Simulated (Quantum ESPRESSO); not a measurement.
# A series of single points on TlBiTe₂

System: TlBiTe₂ (4 atoms in the cell).
Method: Kohn-Sham DFT of a periodic cell, PBEsol, PseudoDojo 0.4.1 SR PBEsol standard, no spin polarisation (Quantum ESPRESSO 7.5).

The 7 runs differ only in the geometry, by an even scaling of the cell at fixed fractional positions. The structure derives from an entry of the Crystallography Open Database.

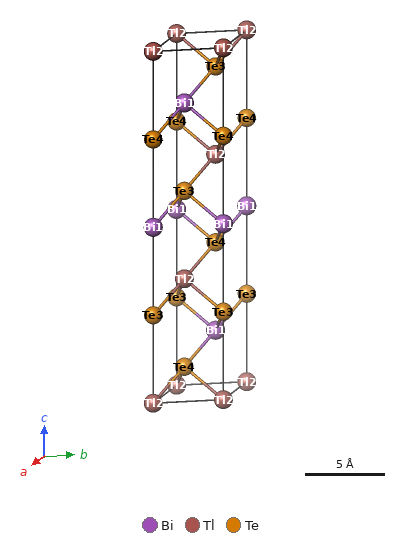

Figure 1. The structure of run 4 (ball-and-stick view of the cell 3 times as large as that of the calculation, set on its symmetry axes, seen slightly off an axis; atoms are numbered from 1 in the order of the input). An atom can appear more than once, as a periodic image.

## Input of run 4
```
&CONTROL
  calculation = 'scf'
  prefix = 'pwscf'
  outdir = './tmp'
  pseudo_dir = './pseudo'
  tstress = .true.
  disk_io = 'nowf'
/
&SYSTEM
  ibrav = 0
  nat = 4
  ntyp = 3
  ecutwfc = 80
  nbnd = 40
  occupations = 'smearing'
  smearing = 'fd'
  degauss = 0.00367493
/
&ELECTRONS
  conv_thr = 8d-10
  electron_maxstep = 120
  mixing_beta = 0.5
/
ATOMIC_SPECIES
Bi   208.9804 Bi.upf
Tl   204.3800 Tl.upf
Te   127.6000 Te.upf
CELL_PARAMETERS angstrom
   2.2633308437    1.3067346719    7.7058774315
  -2.2633308437    1.3067346719    7.7058774315
   0.0000000000   -2.6134693437    7.7058774315
ATOMIC_POSITIONS crystal
Bi     0.5000000000    0.5000000000    0.5000000000
Tl     0.0000000000    0.0000000000    0.0000000000
Te     0.2500000000    0.2500000000    0.2500000000
Te     0.7500000000    0.7500000000    0.7500000000
K_POINTS automatic
7 7 7 0 0 0
```

Command:
```bash
OMP_NUM_THREADS=1 mpirun -n 2 pw.x -nk 2 -in pw.in > pw.out
```

Lattice vectors (Å) and fractional positions of run 4:
```
   2.263331    1.306735    7.705877
  -2.263331    1.306735    7.705877
   0.000000   -2.613469    7.705877
Bi  0.500000  0.500000  0.500000
Tl  0.000000  0.000000  0.000000
Te  0.250000  0.250000  0.250000
Te  0.750000  0.750000  0.750000
```

Run 6 differs from it as follows:
```diff
-   2.2633308437    1.3067346719    7.7058774315
-  -2.2633308437    1.3067346719    7.7058774315
-   0.0000000000   -2.6134693437    7.7058774315
+   2.2931149283    1.3239305211    7.8072821844
+  -2.2931149283    1.3239305211    7.8072821844
+   0.0000000000   -2.6478610422    7.8072821844
```

## Results, with one run withheld

```tsv
run	volume per atom (Å³)	free energy per atom, from the lowest run given (meV)	pressure (GPa)	gap on the mesh (eV)
1	32.135	1.94	0.95	0.12
2	32.819	0.00	−0.05	0.17
3	33.502	2.09	−0.94	0.23
4	34.186	7.76	−1.73	0.27
5	34.870	16.60	−2.43	0.32
6	35.553	?	?	?
7	36.237	42.44	−3.60	0.39
```

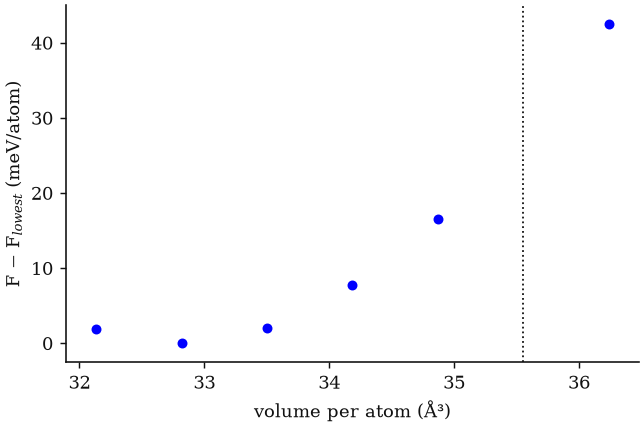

Figure 2. Free energy per atom of the runs given; the dotted line marks run 6.

Estimate the energy of run 6 from the others.

A cubic polynomial in V^(−2/3) (the Birch–Murnaghan form), fitted to the 6 runs given, misses them by under 0.01 meV per atom. With x = V^(−2/3) − 0.09544 Å⁻², it reads F = 5.1178 − 4703.6 x + 1.0725e+06 x² + 3.7765e+06 x³ (meV per atom). At run 6 it gives 28.26 meV per atom, and the run itself gives 28.27. The slope of the fit gives a pressure −dF/dV of −3.04 GPa there, and the run prints −3.05 GPa. The fit has its minimum at 32.792 Å³ per atom, where V d²F/dV² gives 45.4 GPa. Cell shape and fractional positions are held, so this is the stiffness under even scaling; the relaxed bulk modulus wasn't computed. The gap on the mesh goes, without turning, from 0.12 eV in run 1 to 0.39 eV in run 7; run 6 has 0.36 eV. These are gaps of this functional on this mesh, which can miss the band edges; they aren't the measured gap.

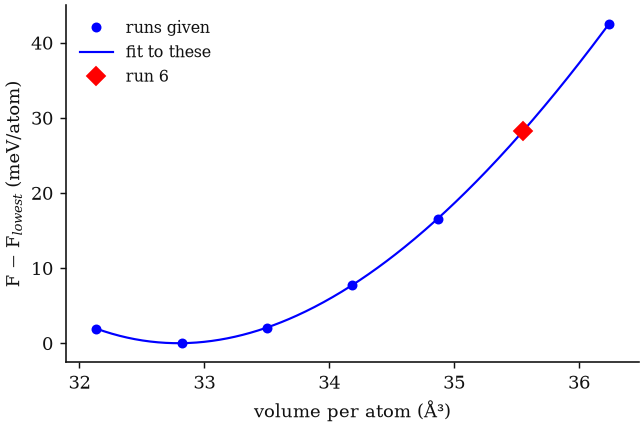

Figure 3. The fit and the withheld run.

## Some lines of the output (run 6)
```
[...]
     number of k points=    44  Fermi-Dirac smearing, width (Ry)=  0.0037
     total energy              =    -703.98019550 Ry
     total energy              =    -703.99089268 Ry
     total energy              =    -704.01822695 Ry
     total energy              =    -704.01907300 Ry
     total energy              =    -704.01910512 Ry
     total energy              =    -704.01910941 Ry
     total energy              =    -704.01910967 Ry
     total energy              =    -704.01910968 Ry
     the Fermi energy is     8.5041 ev
!    total energy              =    -704.01910968 Ry
     The total energy is F=E-TS. E is the sum of the following terms:
     Computing stress (Cartesian axis) and pressure
          total   stress  (Ry/bohr**3)                   (kbar)     P=      -30.50
```

Notes: Spin–orbit coupling is left out, which matters for Bi and Tl.

Cost: 7 timed runs behind this (PBEsol single point; inputs of 4 atoms) took 5.1 to 6.2 min of wall time each (median 5.5 min), on 2 MPI ranks of Intel Xeon Platinum 8488C (Sapphire Rapids). The hosts were shared, so the times are rough.
